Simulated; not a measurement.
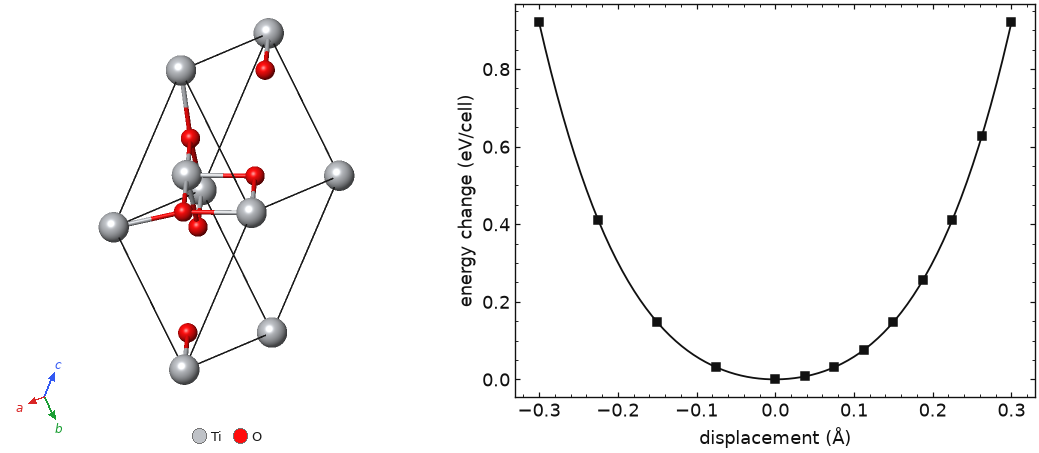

The plot gives the computed energy change against displacement for TiO₂, space group I4_1/amd (No. 141). The cell is drawn beside the plot.

Starting cell:
```xyz
6
Lattice="-1.9089 1.9089 4.8884 1.9089 -1.9089 4.8884 1.9089 1.9089 -4.8884" Properties=species:S:1:pos:R:3 pbc="T T T"
Ti    0.0000    0.0000    0.0000
Ti    0.0000    1.9089    2.4442
O     0.0000    0.0000    2.0069
O     0.0000    1.9089    4.4511
O     0.0000    1.9089    0.4372
O     0.0000    0.0000    7.7698
```

Computed with an electronic-structure code: all atoms of one element of a crystal moved along a line, all else fixed, by plane-wave density functional theory with PAW datasets, free energies less that of the undisturbed cell; scalar-relativistic. Level: PBE+U, no spin polarisation.

- wave cutoff: 420 eV
- k mesh: 8×8×8
- occupations: Gaussian
- smearing width: 0.05 eV
- k shift: (0, 0, 0) (mesh steps)
- start: relaxed
- moved element: O
- direction: (0, 1, 0) (Cartesian unit vector)

The points at displacement −0.225, −0.075, 0.15 and 0.3 follow from computed ones by symmetry.

Question: Does the undistorted structure sit at the bottom of the curve?

Answer: Yes: the energy rises on both sides of the starting structure, which is therefore a minimum along this path.

Question: What does the calculation give for the harmonic force constant k (E = k x²/2 near the start)?

Answer: 10.5 eV/Å².

Timing: 9 of the runs behind this (PBE+U single point; inputs of 6 atoms) needed 9.7 to 38 s of wall time each (median 24 s), on one thread of Arm Neoverse V2. Launch command: `dft run input.yaml --threads 1 --pin off --max-ram 2560MiB --backend cpu --events-out ev --progress --plain --runs-dir out`. The hosts were shared, so the times are rough. The program was a development build.
